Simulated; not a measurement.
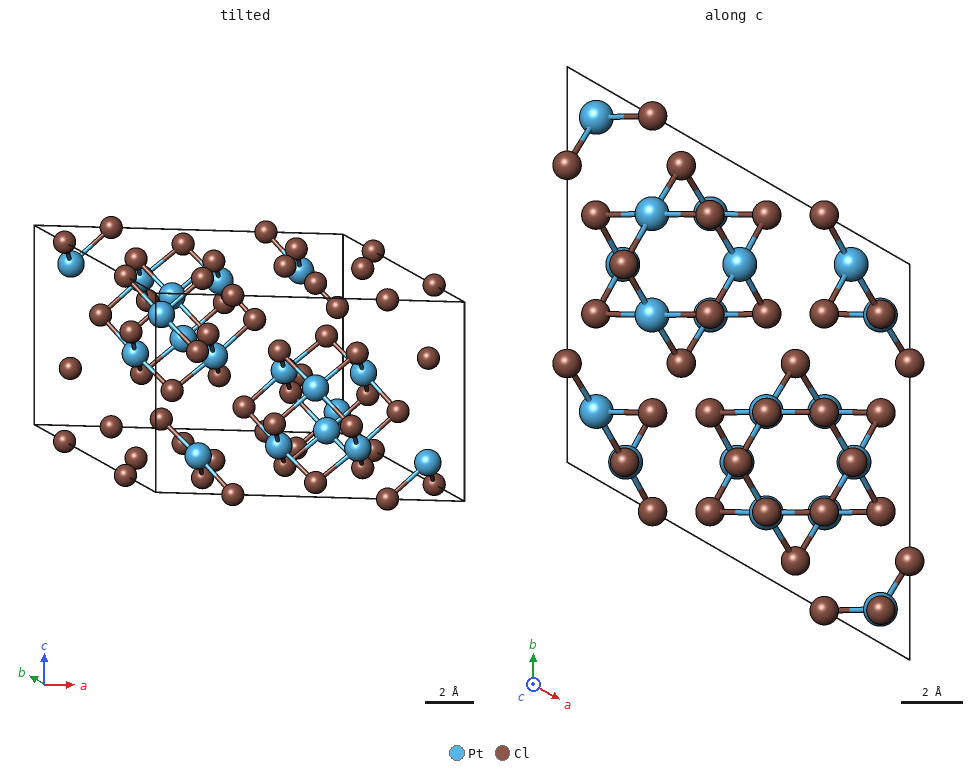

Shown here is a ball-and-stick view of the crystal, taken slightly off an axis and along the c axis. Atoms at the boundary of the conventional unit cell (the box) are drawn once for each face, edge or corner they touch.

PtCl₂, space group R-3m (No. 166), a = 13.025 Å, b = 13.025 Å, c = 8.589 Å, α = 90.00°, β = 90.00°, γ = 120.00°. The model was built from a structure listed in the Materials Project. Earlier steps of the study may have refined or changed the cell and positions. It was run through an electronic-structure code as a DFT input.

This one geometry was computed with an electronic-structure code (DFT, plane waves, PAW) at five levels of theory: PBE, PBE with spin-orbit coupling, r2SCAN, HSE06 and PBE0.

**Which level gives the highest pressure at this volume, and what does that say about its equilibrium volume?**

Highest: PBE (2.8 GPa) and PBE with spin-orbit coupling (3.1 GPa), which points to the largest equilibrium volume. Lowest, with the smallest volume: r2SCAN (1.1 GPa), HSE06 (0.8 GPa) and PBE0 (0.9 GPa). Levels within 0.5 GPa of each other can't be told apart.

**How does the band gap change with the level of theory?**

PBE with spin-orbit coupling: a gap of 1.34 eV, indirect; PBE: a gap of 1.54 eV, indirect; r2SCAN: a gap of 1.85 eV, indirect; HSE06: a gap of 3.01 eV, indirect; PBE0: a gap of 3.78 eV, indirect.

**Collect the results in a table.**

| level | cutoff (eV) | k-mesh of the run's cell | gap (eV) | pressure (GPa) |
| --- | --- | --- | --- | --- |
| PBE | 420 | 4×4×4 | 1.54 | 2.8 |
| PBE with spin-orbit coupling | 420 | 4×4×4 | 1.34 | 3.1 |
| r2SCAN | 500 | 4×4×4 | 1.85 | 1.1 |
| HSE06 | 420 | 2×2×2 | 3.01 | 0.8 |
| PBE0 | 420 | 2×2×2 | 3.78 | 0.9 |

Gaps are taken on the k-mesh or band path of each run.

Run times: 5 timed runs behind this (inputs of 18 atoms) needed 3.8 to 27 s of wall time each (median 5.8 s), on one NVIDIA H100 GPU, with 4 threads of AMD EPYC 7R13 (Zen 3). For example: r2SCAN single point, 3.8 s; PBE band structure, 4.2 s; PBE0 single point, 22 s; HSE06 single point, 27 s. The times give a sense of scale, and aren't a controlled comparison. The hosts were shared with other jobs. The program was a development build.
